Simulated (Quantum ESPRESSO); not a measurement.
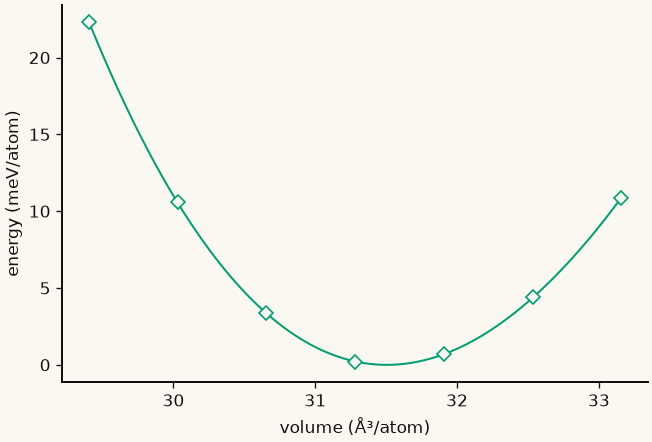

The plot gives the computed energy against volume for SnTe, space group Fm-3m (No. 225).

The given structure:
```yaml
crystal:
  lattice:
    - [0.00000, 3.15085, 3.15085]
    - [3.15085, 0.00000, 3.15085]
    - [3.15085, 3.15085, 0.00000]
  atoms:
    - { symbol: Te, position: [0.50000, 0.50000, 0.50000] }
    - { symbol: Sn, position: [0.00000, 0.00000, 0.00000] }
```

Method: plane-wave DFT, no spin polarisation; energies at scaled volumes of the given cell, shape and fractions fixed, counted from the fit's minimum, third-order Birch-Murnaghan fit (Quantum ESPRESSO 7.5). Level: PBE with D3(BJ).

- k mesh: 7×7×7
- occupations: Fermi–Dirac
- smearing width: 0.05 eV
- potentials: PseudoDojo 0.4.1 SR PBE standard
- wave cutoff: 1088 eV
- density cutoff: 4354 eV

This calculation gives: equilibrium volume 31.50 Å³/atom and bulk modulus 44.5 GPa.

Now Te is replaced by As on all its sites, which gives SnAs in the same structure. The second calculation uses wave cutoff 1142.878 eV and k mesh 8×8×8. How do these quantities change?

The equilibrium volume falls from 31.50 to 23.63 Å³/atom (−25 %) and the bulk modulus rises from 44.5 to 69.2 GPa (+56 %).

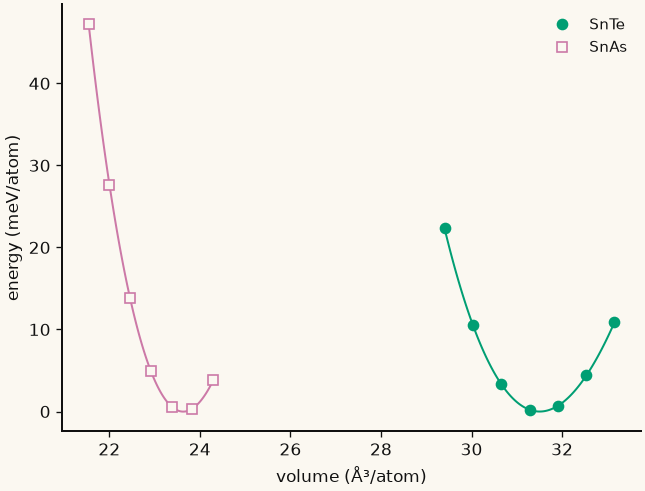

The two results together.

V0 and the bulk modulus come from third-order Birch–Murnaghan fits.

Run times: of two timed runs behind this (PBE+D3(BJ) equation of state; inputs of 2 atoms), the shorter needed 4.1 min of wall time and the longer 4.8 min, on one thread of Arm Neoverse V1. Launch command: `OMP_NUM_THREADS=1 pw.x -in pw.in > pw.out`. The hosts were shared, so the times are rough.
